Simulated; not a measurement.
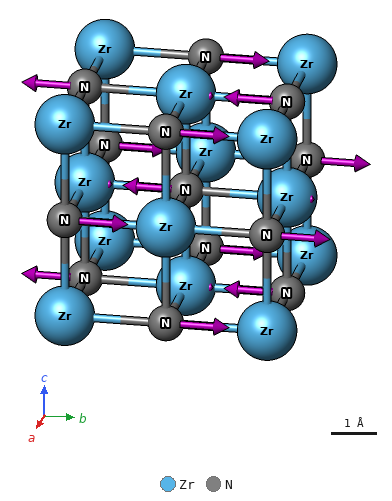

Phonons of solid ZrN, at the zone centre of a doubled cell. The levels lie at 196 (×2), 228, 449, 471 (×2), 477 (×3) cm⁻¹. One mode is drawn. Displacements are drawn as purple arrows; their common scale and sign are arbitrary. A ball-and-stick model of the conventional cell (2 times the calculation's cell), seen from a free direction. Lengths and directions refer to the drawn axes.

Computed with DFT PBE, scalar-relativistic, plane waves, PAW. Settings: plane-wave cutoff 420 eV; k-point mesh 18 × 18 × 14; occupations gaussian; smearing width 0.15 eV; no spin polarisation.

> Which of these frequencies is the drawn mode's?

The level at 471 cm⁻¹. This is a doubly degenerate mode (one member of the set is drawn), level 4 of 5, counted from below (the three translations aside). All motion is along b; atoms of one kind move against one another, with no net shift of any sublattice; it stretches short N–Zr bonds (2.30 Å); the kinetic energy is shared as N 96 %, Zr 4 %. It changes sign from one half of the doubled cell to the other: it belongs to the zone boundary, q = (0, 1/2, 1/2) in the reciprocal vectors of the undoubled cell.

Timing: the PBE phonon run behind this took 2.4 min on 2 threads of Intel Xeon at 2.7 GHz, with a peak memory of 1.2 GiB. Launch command: `dft run input.yaml --threads 2 --pin off --max-ram 5120MiB --backend cpu --events-out ev --progress --plain --runs-dir out`. The host was shared with other jobs. The program was a development build.
